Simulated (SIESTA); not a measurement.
System: Li, space group Im-3m (No. 229).

Structure:
```cif
data_structure
_symmetry_space_group_name_H-M 'P 1'
_symmetry_Int_Tables_number 1
_cell_length_a 3.0391
_cell_length_b 3.0391
_cell_length_c 3.0391
_cell_angle_alpha 109.471
_cell_angle_beta 109.471
_cell_angle_gamma 109.471
_cell_volume 21.61
loop_
_atom_site_label
_atom_site_type_symbol
_atom_site_fract_x
_atom_site_fract_y
_atom_site_fract_z
_atom_site_occupancy
Li1 Li 0.00000 0.00000 0.00000 1
```

Computed with SIESTA 5.4.2: DFT in numerical atomic orbitals with pseudopotentials, no spin polarisation; energies at scaled volumes of the given cell, shape and fractions fixed, counted from the fit's minimum, third-order Birch-Murnaghan fit. Level: PBEsol.

k mesh 11×11×11; occupations Fermi–Dirac; smearing width 0.05 eV; potentials PseudoDojo 0.4 standard, converted to PSML, two zetas on semicore shells; program settings basis DZP, mesh cutoff 800 Ry.

Describe the result: the energy and pressure against volume. The volume takes the values 20.31, 20.74, 21.18, 21.61, 22.04, 22.47, 22.91 Å³/atom.

A third-order Birch–Murnaghan fit gives V0 = 20.44 Å³/atom, B0 = 13.6 GPa. The energy rises from 0.03 meV/atom at volume 20.31 Å³/atom to 10.88 meV/atom at 22.91 Å³/atom. The pressure falls from 0.10 GPa at volume 20.31 Å³/atom to −1.31 GPa at 22.91 Å³/atom.

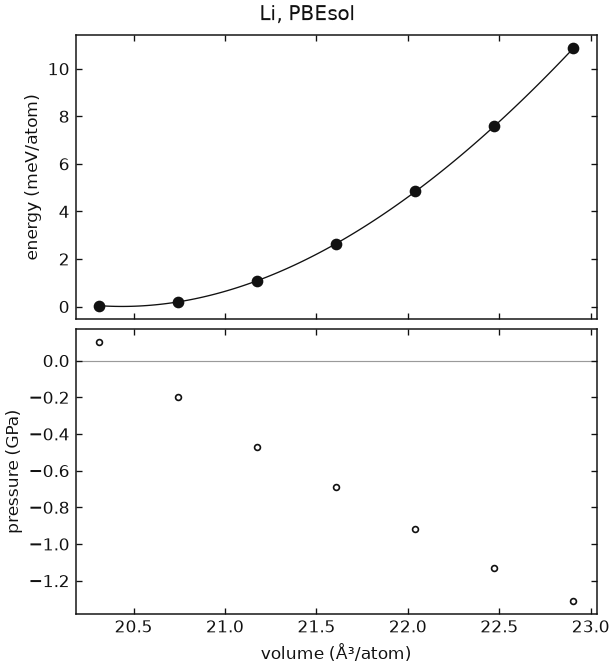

Limits of the calculation: mulliken charges mean little with such far-reaching orbitals.

Timing: the PBEsol equation of state behind this took 83 s (wall time) on one thread of Intel Xeon 6975P-C (Granite Rapids). The host was shared with other jobs.
